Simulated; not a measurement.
```
W O
1.0
     3.82613    0.00000    0.00000
     0.00000    3.82613    0.00000
     0.00000    0.00000    3.82613
W O
1 3
Direct
  0.00000 0.00000 0.00000
  0.00000 0.00000 0.50000
  0.00000 0.50000 0.00000
  0.50000 0.00000 0.00000
```

Space group Pm-3m; a cell that goes back to a database of computed crystals (as listed there, or changed since), not necessarily the ambient phase.

Level of theory: DFT PBE, scalar-relativistic, plane waves, PAW.

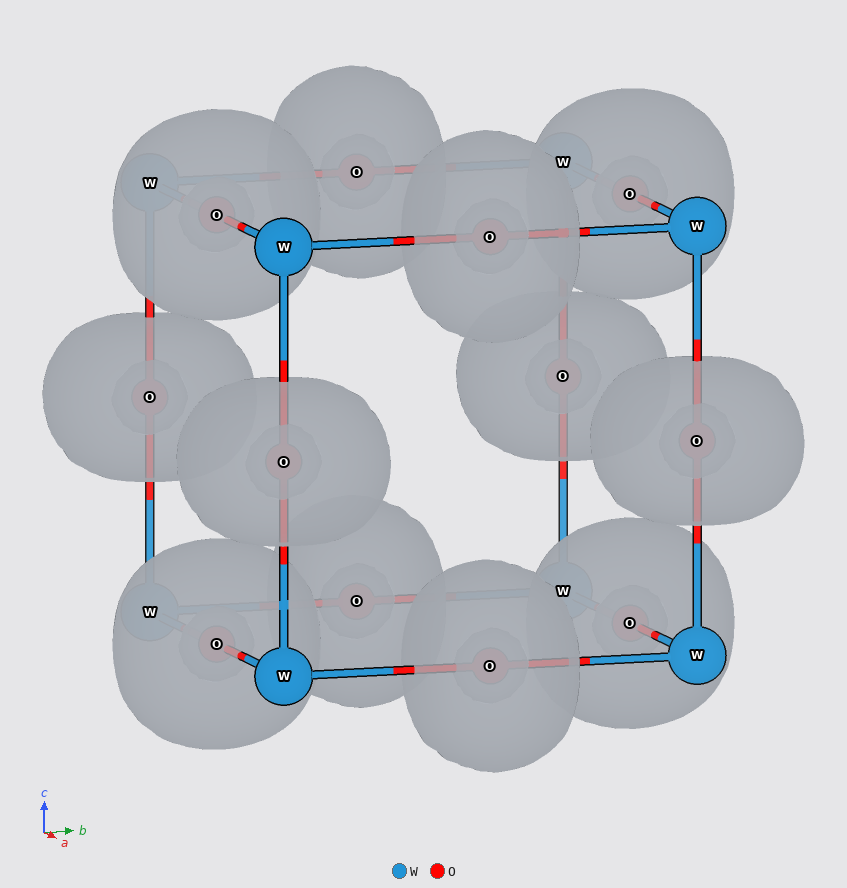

WO$_{3}$. Isosurface of the electron localisation function at 0.65 (grey), seen slightly off an axis. Core shells and regions of very low density are left out. Sticks mark near contacts.

Q: What do the ELF domains correspond to?

A: The surface consists of three regions wrapped around O (the valence shell of each), counted in one cell of 4 atoms. Regions shared between cells count once. Along the contacts the grid gives the following. W–O (1.91 Å): the ELF peaks at about 0.80 in the valence shell of O, 0.6 Å from its nucleus, and drops to about 0.25 between the two atoms.

Q: What Bader charges does the calculation give?

A: Electrons move from W towards O. Bader charges: W +3.10 and O −1.03 e.

The PBE single point behind this (4 atoms in its input) took 40 s of wall time on one thread of Intel Xeon 6975P-C (Granite Rapids). The command was `dft run input.yaml --threads 1 --pin off --max-ram 2560MiB --backend cpu --events-out ev --progress --plain --runs-dir out`. The host was shared with other jobs. The program was a development build.
